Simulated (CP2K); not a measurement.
# A series of single points on Ta

System: Ta (P6₃/mmc, 2 atoms in the cell).
Method: Kohn-Sham DFT of a periodic cell, PBE, GTH-PBE with UZH-TZVP basis, no spin polarisation (CP2K 2026.2).

The 6 runs differ only in the geometry, by an even scaling of the cell at fixed fractional positions. The structure derives from a Materials Project entry.

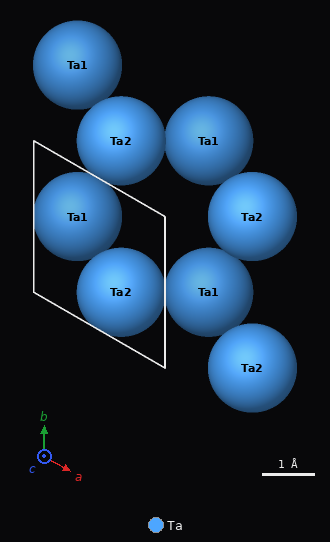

Figure 1. The structure of run 4 (spheres-only view of the cell of the calculation, repeated 2 × 2 × 1, along the c axis; atoms are numbered from 1 in the order of the input).

### Input of run 4
```
&GLOBAL
  PROJECT ta_eos
  RUN_TYPE ENERGY_FORCE
  PRINT_LEVEL LOW
&END GLOBAL
&FORCE_EVAL
  METHOD QS
  STRESS_TENSOR ANALYTICAL
  &DFT
    BASIS_SET_FILE_NAME BASIS_MOLOPT_UZH
    POTENTIAL_FILE_NAME POTENTIAL_UZH
    WFN_RESTART_FILE_NAME previous-RESTART.kp
    &MGRID
      CUTOFF 450
      REL_CUTOFF 60
      NGRIDS 4
    &END MGRID
    &QS
      METHOD GPW
      EPS_DEFAULT 1.0E-10
    &END QS
    &KPOINTS
      SCHEME MONKHORST-PACK 11 11 5
      GAMMA_CENTERED T
      SYMMETRY T
      SYMMETRY_BACKEND SPGLIB
    &END KPOINTS
    &SCF
      SCF_GUESS RESTART
      EPS_SCF 1.0E-6
      MAX_SCF 100
      ADDED_MOS 16
      CHOLESKY OFF
      EPS_EIGVAL 1.0E-7
      &DIAGONALIZATION ON
        ALGORITHM STANDARD
      &END DIAGONALIZATION
      &MIXING ON
        METHOD BROYDEN_MIXING
        ALPHA 0.4
        BETA 1.5
        NBUFFER 8
      &END MIXING
      &SMEAR ON
        METHOD FERMI_DIRAC
        ELECTRONIC_TEMPERATURE [K] 580.226
      &END SMEAR
    &END SCF
    &XC
      &XC_FUNCTIONAL PBE
      &END XC_FUNCTIONAL
    &END XC
    &PRINT
      &KPOINTS ON
      &END KPOINTS
      &MULLIKEN ON
      &END MULLIKEN
      &MO ON
        ENERGIES T
        OCCUPATION_NUMBERS T
        &EACH
          QS_SCF 0
        &END EACH
        ADD_LAST NUMERIC
      &END MO
    &END PRINT
  &END DFT
  &SUBSYS
    &CELL
      A 2.9195803945 0.0000000000 0.0000000000
      B -1.4597901972 2.5284307900 0.0000000000
      C 0.0000000000 0.0000000000 5.2004887322
      PERIODIC XYZ
    &END CELL
    &COORD
      Ta  -0.0000000001 1.6856205268 1.3001221831
      Ta  1.4597901974 0.8428102632 3.9003665492
    &END COORD
    &KIND Ta
      BASIS_SET TZVP-MOLOPT-PBE-GTH-q13
      POTENTIAL GTH-PBE-q13
    &END KIND
    &PRINT
      &ATOMIC_COORDINATES ON
      &END ATOMIC_COORDINATES
      &CELL ON
      &END CELL
    &END PRINT
  &END SUBSYS
  &PRINT
    &FORCES ON
    &END FORCES
    &STRESS_TENSOR ON
    &END STRESS_TENSOR
  &END PRINT
&END FORCE_EVAL
```

Command:
```bash
OMP_NUM_THREADS=1 cp2k.psmp -i ta_eos.inp -o ta_eos.out
```

Run 5 differs from it as follows:
```diff
-      A 2.9195803945 0.0000000000 0.0000000000
-      B -1.4597901972 2.5284307900 0.0000000000
-      C 0.0000000000 0.0000000000 5.2004887322
+      A 2.9385392399 0.0000000000 0.0000000000
+      B -1.4692696200 2.5448496318 0.0000000000
+      C 0.0000000000 0.0000000000 5.2342590858
-      Ta  -0.0000000001 1.6856205268 1.3001221831
-      Ta  1.4597901974 0.8428102632 3.9003665492
+      Ta  -0.0000000002 1.6965664213 1.3085647714
+      Ta  1.4692696201 0.8482832105 3.9256943143
```

### Results, with one run withheld

```csv
run,volume per atom (Å³),"free energy per atom, from the lowest run given (meV)",pressure (GPa)
1,17.689,29.23,10.84
2,18.066,9.37,6.15
3,18.442,0.00,1.90
4,19.195,8.89,−5.44
5,19.571,?,?
6,19.948,49.08,−11.47
```

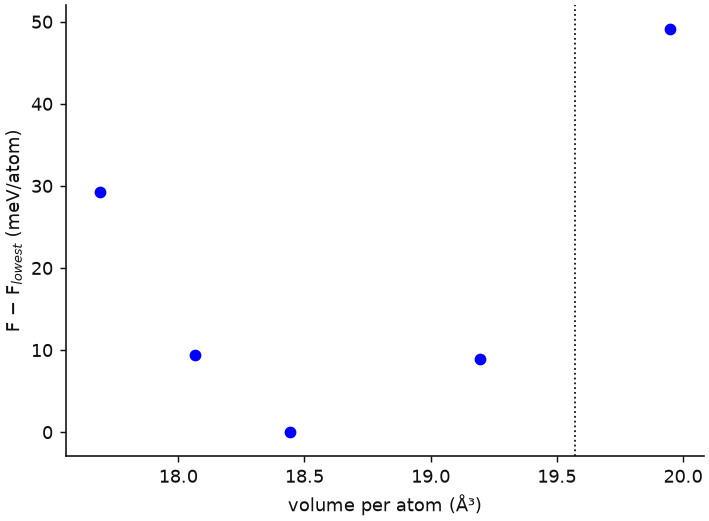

Figure 2. Free energy per atom of the runs given; the dotted line marks run 5.

Estimate the energy of run 5 from the others.

A cubic polynomial in V^(−2/3) (the Birch–Murnaghan form), fitted to the 5 runs given, misses them by at most 0.01 meV per atom. With x = V^(−2/3) − 0.14225 Å⁻², it reads F = −1.0475 − 197.08 x + 1.2304e+06 x² − 6.3177e+05 x³ (meV per atom). At run 5 it gives 25.41 meV per atom, and the run itself gives 25.45. The slope of the fit gives a pressure −dF/dV of −8.60 GPa there, and the run prints −8.60 GPa. The fit has its minimum at 18.623 Å³ per atom, where V d²F/dV² gives 191 GPa. Cell shape and fractional positions are held, so this is the stiffness under even scaling; the relaxed bulk modulus wasn't computed.

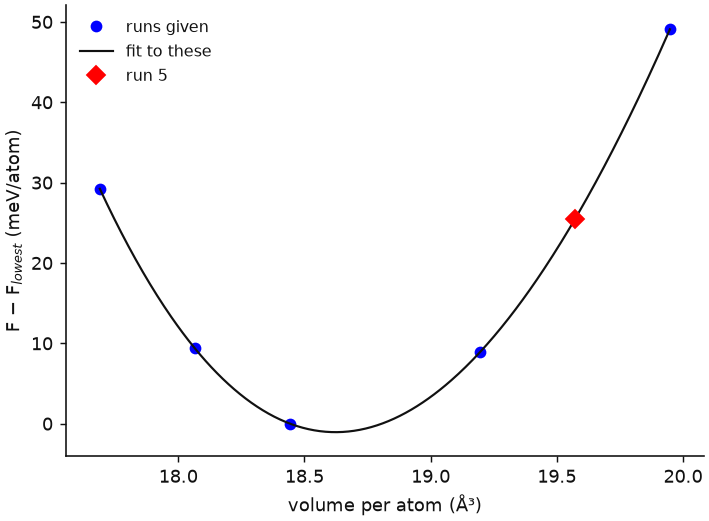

Figure 3. The fit and the withheld run.

### Some lines of the output (run 5)
```
[...]
 CELL| Volume [angstrom^3]:                                            39.142525
 CELL_REF| Volume [angstrom^3]:                                        39.142525
                        Smear method:                                FERMI_DIRAC
  Step     Update method      Time    Convergence         Total energy    Change
  Fermi energy:                                                 0.44883000351880
  Total energy:                                              -116.33317064955453
  Total energy (extrapolated to T->0):                       -116.33279064412859
 MO| E(Fermi):            0.448830 a.u.         12.213286 eV
```

Notes: Spin–orbit coupling is left out, which matters for Ta.

Timing: 6 timed runs behind this (PBE single point; inputs of 2 atoms) took 83 s to 2.1 min of wall time each (median 98 s), on one thread of AMD EPYC 7R13 (Zen 3). The hosts were shared with other jobs.
